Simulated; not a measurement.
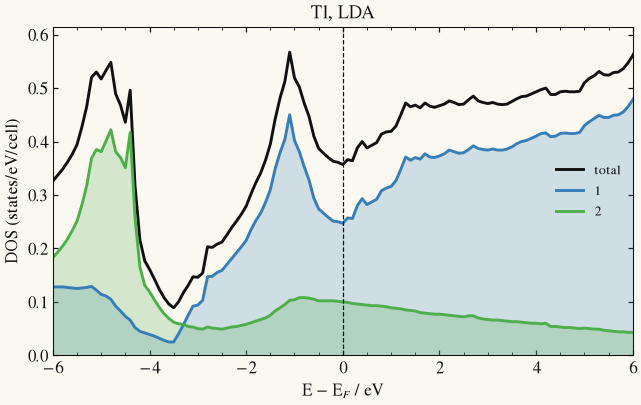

Density of states. Energies are counted from the Fermi level. The partial curves are projected on Löwdin-orthogonalised atomic shells.

System: bcc Tl, space group Im-3m (No. 229), 1 atom in the primitive cell, volume scaled by a factor 0.8; cubic a = 3.632 Å.

Method: LDA, JTH PAW LDA, no spin polarisation, no spin-orbit coupling, 10×10×10 k mesh in the self-consistent step, 1800 eV cutoff, Fermi-Dirac smearing of 0.05 eV.

### The numbered curves are projections. Which is which? The candidates: Tl p, Tl s.

1 is Tl p; 2 is Tl s.

### Metal or insulator, and how many states lie at the Fermi level?

It is a metal. The density of states at the Fermi level is about 0.36 per eV and cell (mean within 0.25 eV).

The density of states comes from the program's own step for it, whose mesh and broadening can differ from those of the self-consistent step. Spin-orbit coupling is left out, which matters for Tl. The cell is at 8 GPa in this functional. This isn't the form of Tl at room conditions, which is hcp.

The run behind this took 16 s of wall time on one thread of Arm Neoverse V1, with a peak memory of 0.43 GiB. Command: `dft run input.yaml --threads 1 --pin off --max-ram 2560MiB --backend cpu --events-out ev --progress --plain --runs-dir out`. The host was shared with other jobs. The program was a development build.
